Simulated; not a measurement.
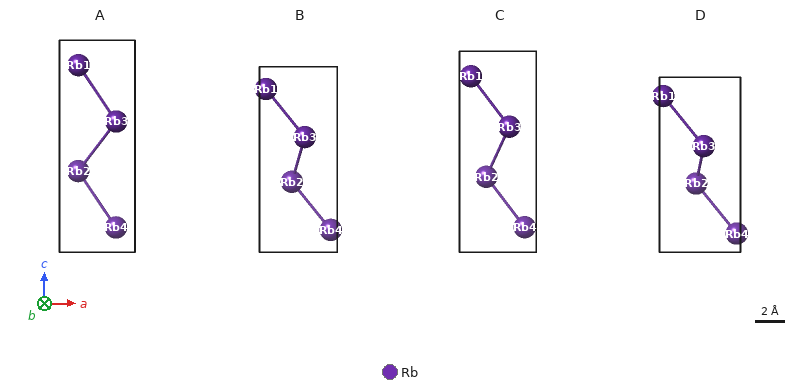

4 geometries from one relaxation of solid Rb (set up in Pnma) (coarse preliminary run), in shuffled order. A ball-and-stick model of the cell of the calculation, seen along the b axis.

Method: DFT PBE, scalar-relativistic, plane waves, PAW. (plane-wave cutoff 420 eV; k-point mesh 4 × 4 × 2; occupations gaussian; smearing width 0.1 eV; no spin polarisation; cell and atoms relaxed; force threshold 0.05 eV/Å; at most 80 steps)

> Put them in the order of the run, from the start to the converged end.

D, B, C, A. They are steps 0, 2, 4, 8, at +1.216 eV per cell of the calculation, +0.462 eV per cell of the calculation, +0.149 eV per cell of the calculation relative to the last. The energy falls by 1.216 eV per cell of the calculation in 7 accepted moves (8 points after the start). The largest force component goes from 0.74 to 0.017 eV/Å. The pressure goes from 1.17 to 0.00 GPa. At 1 point the geometry stayed and the basis and grid were re-selected for the new cell (energy shift of 0.3 meV per cell of the calculation at most each time). The largest moves relative to the cell, 1.11 Å, are those of Rb1, Rb2, Rb3 and Rb4. Rb2 goes roughly along −a. The drawn cell changes as follows: a 5.740 → 5.346 Å (−6.9 %), b 4.640 → 4.726 Å (+1.8 %), c 12.380 → 14.999 Å (+21.2 %); the volume changes by +14.9 %. Near-neighbour distances that change, for instance: Rb1–Rb4 3.563 → 5.017 Å, Rb1–Rb4 (another image) 6.281 → 4.995 Å, Rb1–Rb1 5.740 → 5.346 Å, Rb1–Rb3 4.558 → 4.801 Å. Among the angles between lasting bonds that change: Rb4–Rb1–Rb4 81.3° → 56.2°, Rb3–Rb1–Rb4 132.3° → 151.7°, Rb1–Rb1–Rb4 130.6° → 118.1°. The space group, which depends on the tolerance, stays Pnma (No. 62). Cost: 65 s on 1 thread of Arm Neoverse V1, with other jobs on the host, peak memory 0.5 GiB.
